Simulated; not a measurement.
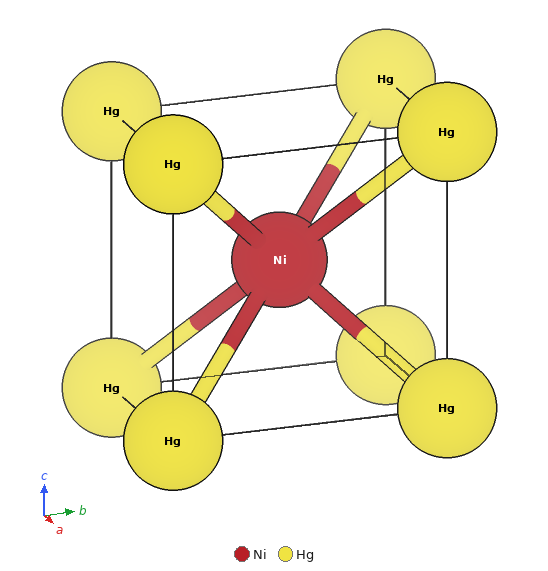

We look at a ball-and-stick model of the crystal slightly off an axis. The wireframe shows the simulation cell.

The calculation's input:
```yaml
crystal:
  lattice:
    - [3.152354, 0.0, 0.0]
    - [0.0, 3.152354, 0.118213275]
    - [0.0, 0.118213275, 3.152354]
  atoms:
    - { symbol: Ni, position: [0.5, 0.5, 0.5] }
    - { symbol: Hg, position: [0.0, 0.0, 0.0] }
basis:
  ecutwfc: 420
kpoints:
  mp_grid: { grid: [16, 16, 16] }
hamiltonian:
  xc: pbesol
scf:
  occupations: { method: gaussian, width: 0.15 }
output:
  forces: true
  stress: true
  eigenvalues: true
```

The numbers come from an electronic-structure code, DFT PBEsol, scalar-relativistic, plane waves, PAW, using wavefunction cutoff 420 eV, a 16×16×16 mesh of k-points, Gaussian smearing of 0.15 eV, no spin polarisation (a spin-restricted run, not always the ground state).

Predict the gap.

Answer. No gap: in this calculation bands cross the Fermi level.

What is the computed pressure?

Answer. The computed pressure is -6.9 GPa (stretched: it would shrink).

The starting point was a structure listed in the Materials Project. The cell was then strained or its atoms displaced on purpose. It went into a calculation with the program.

At this level of theory the cell isn't at rest (stretched, at -7 GPa), so its distances can differ from those at equilibrium, the more so the softer the solid.

Cost: the PBEsol single point behind this (2 atoms in its input) took 18 s on one thread (processor not recorded). The program was a development build.
